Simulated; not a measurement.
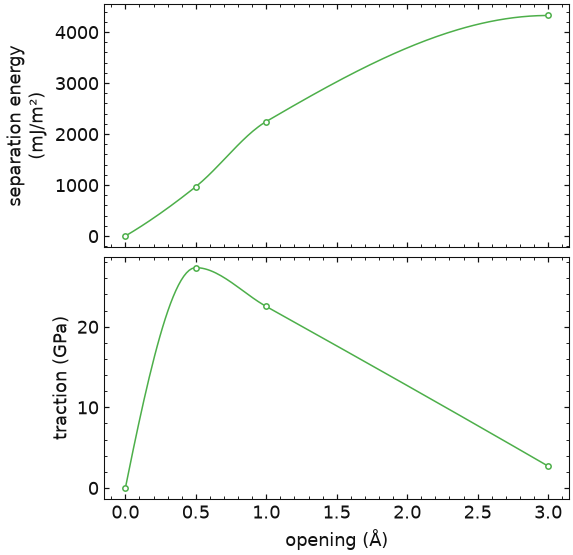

How it was computed, with an electronic-structure code: rigid opening of a crystal across a plane by lengthening cell vector c along the normal, one cut a cell, unrelaxed, by plane-wave density functional theory with PAW datasets, free energies less that of the undisturbed cell; scalar-relativistic. Level: r2SCAN, no spin polarisation.

```csv
setting,value
wave cutoff,500 eV
k mesh,14×14×5
occupations,Gaussian
smearing width,0.15 eV
k shift,"(0, 0, 0) (mesh steps)"
start,relaxed
height of the cut,0 (fraction of cell vector c)
```

Structure:
```xyz
12
Lattice="-1.9348 -3.3511 0.0000 1.9348 -3.3511 0.0000 0.0000 0.0000 9.8536" Properties=species:S:1:pos:R:3 pbc="T T T"
Si    0.0000   -4.4682    3.0793
Si    0.0000   -4.4682    8.0061
Si    0.0000   -2.2341    0.6159
Si    0.0000   -2.2341    5.5427
Ni    0.0000    0.0000    4.3110
Ni    0.0000    0.0000    9.2378
Ni    0.0000    0.0000    1.8476
Ni    0.0000    0.0000    6.7744
Ni    0.0000   -4.4682    0.6159
Ni    0.0000   -4.4682    5.5427
Ni    0.0000   -2.2341    3.0793
Ni    0.0000   -2.2341    8.0061
```

Caption: Separation energy and traction against opening for SiNi₂, space group P6_3/mmc (No. 194).

The separation energy rises from 0.0 mJ/m² at opening 0.0 Å to 4324.8 mJ/m² at 3.0 Å. The traction goes from −0.04 GPa at opening 0.0 Å to 2.70 GPa at 3.0 Å, not monotonically, with a high of 27.33 GPa at 0.5 Å.

Caveats: no spin polarisation, a magnetic state may lie lower.

Time and hardware: 4 of the runs behind this (r2SCAN single point; inputs of 12 atoms) needed 85 s to 3.6 min of wall time each, on 2 threads of virtual AMD Turin (Zen 5). Launch command: `dft run input.yaml --threads 2 --pin off --max-ram 5120MiB --backend cpu --events-out ev --progress --plain --runs-dir out`. The hosts were shared, so the times are rough. The program was a development build.
